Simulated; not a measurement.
System: Hf₂SnC.

Space group P6_3/mmc; the calculation finds a residual pressure of about 3 GPa at this fixed cell. The cell comes from a database of computed structures, not from a measurement.

```cif
data_structure
_symmetry_space_group_name_H-M 'P 1'
_symmetry_Int_Tables_number 1
_cell_length_a 3.3268
_cell_length_b 3.3268
_cell_length_c 14.4163
_cell_angle_alpha 90.000
_cell_angle_beta 90.000
_cell_angle_gamma 120.000
_cell_volume 138.18
loop_
_atom_site_label
_atom_site_type_symbol
_atom_site_fract_x
_atom_site_fract_y
_atom_site_fract_z
_atom_site_occupancy
Hf1 Hf 0.33333 0.66667 0.08439 1
Hf2 Hf 0.66667 0.33333 0.58439 1
Hf3 Hf 0.66667 0.33333 0.91561 1
Hf4 Hf 0.33333 0.66667 0.41561 1
Sn1 Sn 0.33333 0.66667 0.75000 1
Sn2 Sn 0.66667 0.33333 0.25000 1
C1 C 0.00000 0.00000 0.00000 1
C2 C 0.00000 0.00000 0.50000 1
```

Theory: DFT PBE, scalar-relativistic, plane waves, PAW.

> Which states lie at the band edges, or at the Fermi level if it is a metal?

The calculation finds no gap at the Fermi level. The states at the Fermi level: Hf 5d (75 %) and Sn 5p (15 %) by Löwdin projection on a minimal orbital set; in space Hf about 55 %, Sn about 30 % and C about 15 %. The two measures disagree here: the projection uses a minimal set of atomic orbitals, while the spatial cells share out diffuse density by volume.

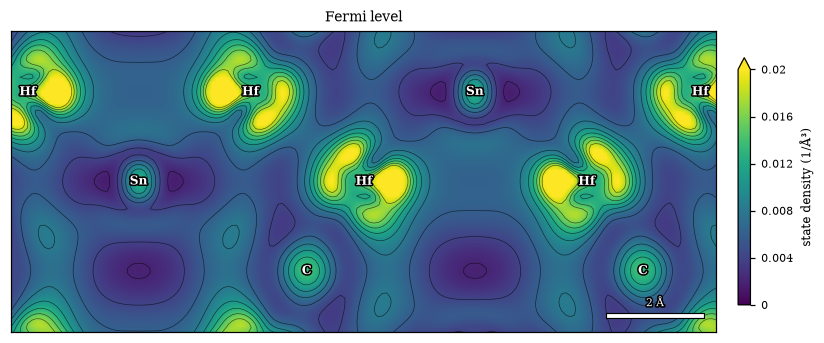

Computed densities of these states (window −0.25 to +0.25 eV about the Fermi level) on the (110) plane of the conventional cell.

In a PAW calculation such maps are meaningful between the atoms, not at the nuclei.

Cost: of two timed runs behind this (inputs of 8 atoms), the shorter took 51 s of wall time and the longer 77 s, on 2 threads of Arm Neoverse N1. Launch command: `dft run input.yaml --threads 2 --pin off --max-ram 4096MiB --backend cpu --events-out ev --progress --plain --runs-dir out`. The hosts were shared, and the program was a development build.
